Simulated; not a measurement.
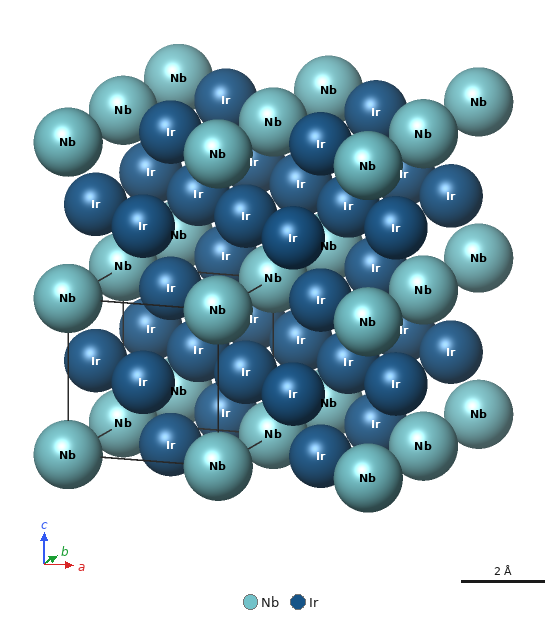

The starting point is a symmetric starting cell of NbIr₃. Style: spheres-only. Shown: the cell of the calculation, repeated 2 × 2 × 2 with one cell outlined, slightly off an axis.

Computed with DFT PBE, scalar-relativistic, plane waves, PAW. Settings: plane-wave cutoff 420 eV; k-point mesh 12 × 12 × 12; occupations gaussian; smearing width 0.1 eV; no spin polarisation.

Now this is done to it. All lengths are scaled by +3.2 % (volume +9.9 %), the atoms keeping their fractional coordinates. No relaxation follows. The starting cell wasn't computed here and needn't be at equilibrium, so the pressure needn't be due to the change alone.

Input file:
```yaml
crystal:
  lattice:
    - [4.0142466, 0.0, 0.0]
    - [0.0, 4.0142466, 0.0]
    - [0.0, 0.0, 4.0142466]
  atoms:
    - { symbol: Nb, position: [0.0, 0.0, 0.0] }
    - { symbol: Ir, position: [0.0, 0.5, 0.5] }
    - { symbol: Ir, position: [0.5, 0.0, 0.5] }
    - { symbol: Ir, position: [0.5, 0.5, 0.0] }
basis:
  ecutwfc: 420
kpoints:
  mp_grid: { grid: [12, 12, 12] }
hamiltonian:
  xc: pbe
scf:
  occupations: { method: gaussian, width: 0.1 }
output:
  forces: true
  stress: true
  eigenvalues: true
```

Run as
```bash
dft run input.yaml --threads 1 --pin off --max-ram 1331MiB --backend cpu --events-out ev --progress --plain --runs-dir out
```

**What is the effect?**

Some distances before and after: Ir–Nb 2.751 → 2.839 Å, Ir–Ir 2.751 → 2.839 Å. The space group stays Pm-3m (No. 221). The pressure is −18.6 GPa (not all of it need come from the change, since the unchanged cell can be under pressure at this level too). All forces vanish by symmetry.

The changed structure in the same view:

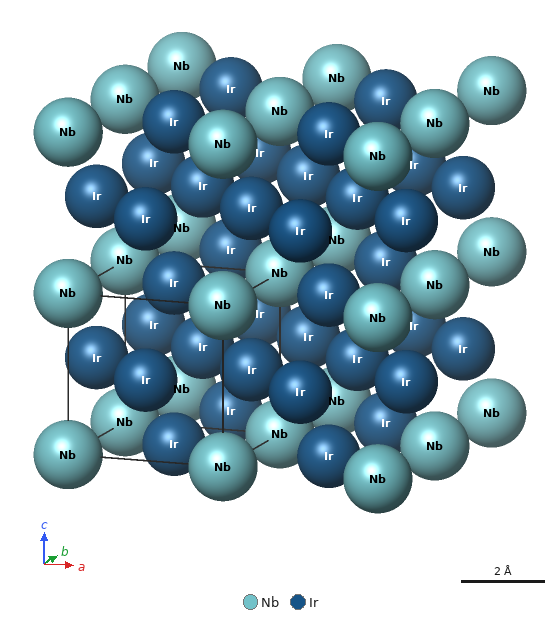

The PBE single point behind this (4 atoms in its input) took 19 s on one thread (processor not recorded). The program was a development build.
